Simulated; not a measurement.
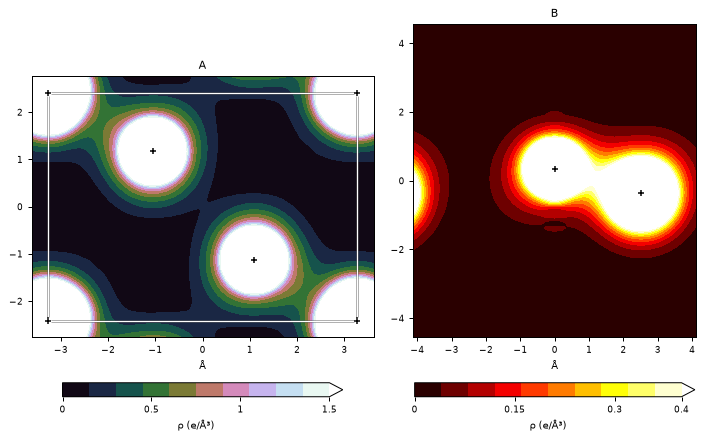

The valence charge density (pseudo) of 2 systems, each on a plane through atoms (crosses mark nuclei in the plane).

All numbers below come from DFT PBE+D3(BJ), scalar-relativistic, plane waves, PAW.

System 1: GaSb (slab), the (110) plane of the calculation cell, a cut from vacuum to vacuum. 

```
Ga Sb
1.0
     4.34915    0.00000    0.00000
    -2.17458    3.76647    0.00000
     0.00000    0.00000   28.00000
Ga Sb
1 1
Direct
  0.33333 0.66667 0.51258
  0.66667 0.33333 0.48742
```

System 2: PtSe2, the (010) plane of the standardised cell. Space group P1; changed on purpose from its base cell (atom 3 moved 0.06 A); not relaxed (largest force 0.6 eV/Å).

```xyz
6
Lattice="5.6576 3.2664 0.0000 -1.8859 3.2664 0.0000 0.0000 0.0000 4.8218" Properties=species:S:1:pos:R:3 pbc="T T T"
Pt    1.8809    3.2635    4.8055
Pt    5.6526    3.2635    4.8055
Se   -0.0050    2.1747    1.2640
Se    3.7667    2.1747    1.2640
Se    0.0284    4.3609    3.5742
Se    3.8001    4.3609    3.5742
```

> Which map belongs to which system?

Panel A is system 2, PtSe2: the plane holds Pt and Se. Pt–Se (2.53 Å): the density is about 0.56 e/Å³ at the midpoint. Panel B is system 1, GaSb: the plane holds Ga and Sb. Ga–Sb (2.61 Å): ρ is about 0.44 e/Å³ halfway.

Wall time of the runs: PBE+D3(BJ) single point (3 atoms), 22 s on 2 threads of Intel Xeon 6975P-C (Granite Rapids); PBE+D3(BJ) cell relaxation (2 atoms), 1.8 min on one thread of AMD EPYC 7R43 (Zen 3). The times give a sense of scale, and aren't a controlled comparison. The hosts were shared with other jobs. The program was a development build.
